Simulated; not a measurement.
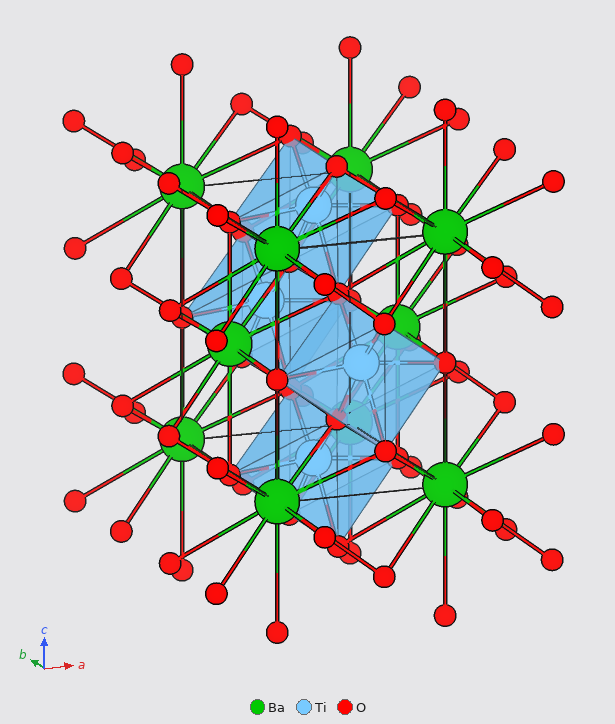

The image is a polyhedral drawing of a crystal, viewed slightly off an axis. Lines trace the edges of the conventional unit cell. Some neighbours outside the box are added.

BaTiO₃, space group Amm2 (No. 38), a = 3.963 Å, b = 5.716 Å, c = 5.748 Å, α = 90.00°, β = 90.00°, γ = 90.00°. Its origin is a structure listed in the Materials Project. Earlier steps of the study may have refined or changed the cell and positions. It was the input of a calculation with the program.

This one geometry was computed with an electronic-structure code (DFT, plane waves, PAW) at five levels of theory: PBE, HSE06, r2SCAN, PBE0 and PBE with spin-orbit coupling. It was relaxed beforehand with r2SCAN.

Which level gives the highest pressure at this volume, and what does that say about its equilibrium volume?

Answer. Highest: PBE (3.2 GPa) and PBE with spin-orbit coupling (3.2 GPa), which points to the largest equilibrium volume. Lowest, with the smallest volume: HSE06 (-2.1 GPa) and PBE0 (-2.1 GPa). Levels within 0.5 GPa of each other can't be told apart.

How does the band gap change with the level of theory?

Answer. PBE with spin-orbit coupling: a gap of 2.29 eV, indirect; PBE: a gap of 2.29 eV, indirect; r2SCAN: a gap of 2.66 eV, indirect; HSE06: a gap of 3.74 eV, indirect; PBE0: a gap of 4.50 eV, indirect.

Collect the results in a table.

Answer.
| level | cutoff (eV) | k-mesh of the run's cell | gap (eV) | pressure (GPa) |
| --- | --- | --- | --- | --- |
| PBE | 420 | 6×6×6 | 2.29 | 3.2 |
| HSE06 | 420 | 4×4×4 | 3.74 | -2.1 |
| r2SCAN | 500 | 6×6×6 | 2.66 | 0.0 |
| PBE0 | 420 | 4×4×4 | 4.50 | -2.1 |
| PBE with spin-orbit coupling | 420 | 6×6×6 | 2.29 | 3.2 |

Gaps are taken on the k-mesh, the band path or extra points of each run.

Cost: 5 timed runs behind this (inputs of 5 atoms) needed 6.3 to 57 s of wall time each (median 22 s), on 4 threads of Arm Neoverse V1. Of these: PBE band structure, 6.3 s; r2SCAN single point, 7.4 s; PBE0 single point, 56 s; HSE06 single point, 57 s. Launch command: `dft run input.yaml --threads 4 --pin off --max-ram 6451MiB --backend cpu --events-out ev --progress --plain --runs-dir out`. This isn't a like-for-like benchmark. The hosts were shared, so the times are rough. The program was a development build.
